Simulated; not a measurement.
System: ScAl.

```
Sc Al
1.0
     3.30770    0.00000    0.00000
     0.00000    3.30770    0.00000
     0.00000    0.00000    3.30770
Sc Al
1 1
Direct
  0.50000 0.50000 0.50000
  0.00000 0.00000 0.00000
```

Space group Pm-3m; a cell that goes back to a database of computed crystals (as listed there, or changed since), not necessarily the ambient phase.

Theory: DFT LDA, scalar-relativistic, plane waves, PAW.

**What will maps of the valence pseudo-density and electron localisation function show?**

Sc–Al (2.86 Å): ρ at the midpoint is about 0.17 e/Å³; the ELF peaks at about 0.60 in the valence shell of Al, 1.0 Å from its nucleus, and is about 0.25 at the midpoint; no localised pair shows between them.

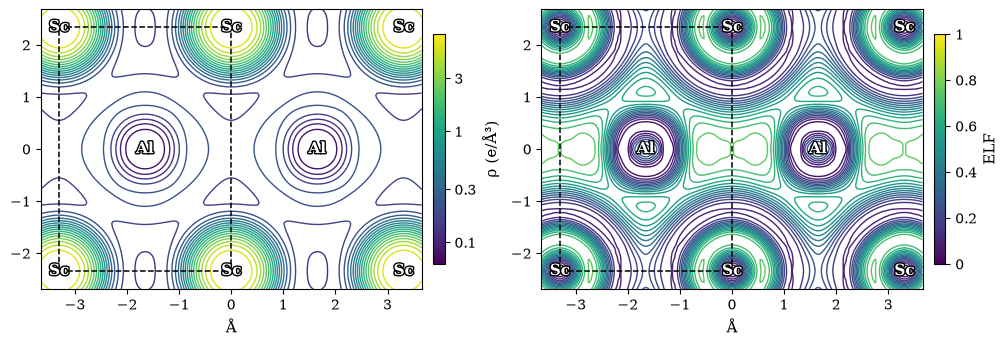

Computed valence pseudo-density and electron localisation function on the (101̄) plane of the conventional cell, in this order. 

Time and hardware: a run of the LDA cell relaxation behind this (2 atoms in its input) took 9.9 s of wall time on one thread of Intel Xeon Platinum 8375C (Ice Lake), with a peak memory of 0.4 GiB. The host was shared, and the program was a development build.
